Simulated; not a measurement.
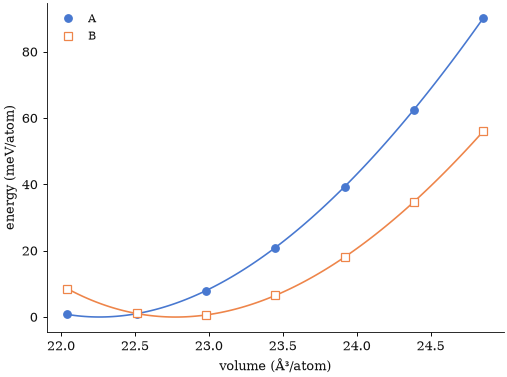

The figure compares two calculations of the energy against volume, each curve from its own zero. The first is for TaSe₂, space group R3m (No. 160).

The cell holds 3 atoms.

How it was computed, with an electronic-structure code: all-electron LAPW DFT, no spin polarisation; energies at scaled volumes of the given cell, shape and fractions fixed, counted from the fit's minimum, third-order Birch-Murnaghan fit. Level: LDA.

- k mesh: 9×9×9
- occupations: Fermi–Dirac
- smearing width: 0.05 eV
- potentials: all electron LAPW, scalar relativistic
- program settings: basis error eV/atom 0.002

In the second, the level changes from LDA to PBEsol.

Q: Which of A and B is the second calculation, and what did the change do?

A: B. The equilibrium volume rises from 22.26 to 22.77 Å³/atom (+2.3 %) and the bulk modulus falls from 116 to 110 GPa (−5.2 %).

For both, limits of the calculation: the atomic fractions, and in a volume scan the shape, are frozen while scaling, which makes layered, chain and framework solids too stiff.

V0 and the bulk modulus come from third-order Birch–Murnaghan fits.

Wall time of the runs with 3 atoms in the input: PBEsol equation of state, 8.7 min; LDA equation of state, 9.8 min. They ran on 2 threads of Arm Neoverse V2. The times give a sense of scale, and aren't a controlled comparison. The hosts were shared, and the program was a development build.
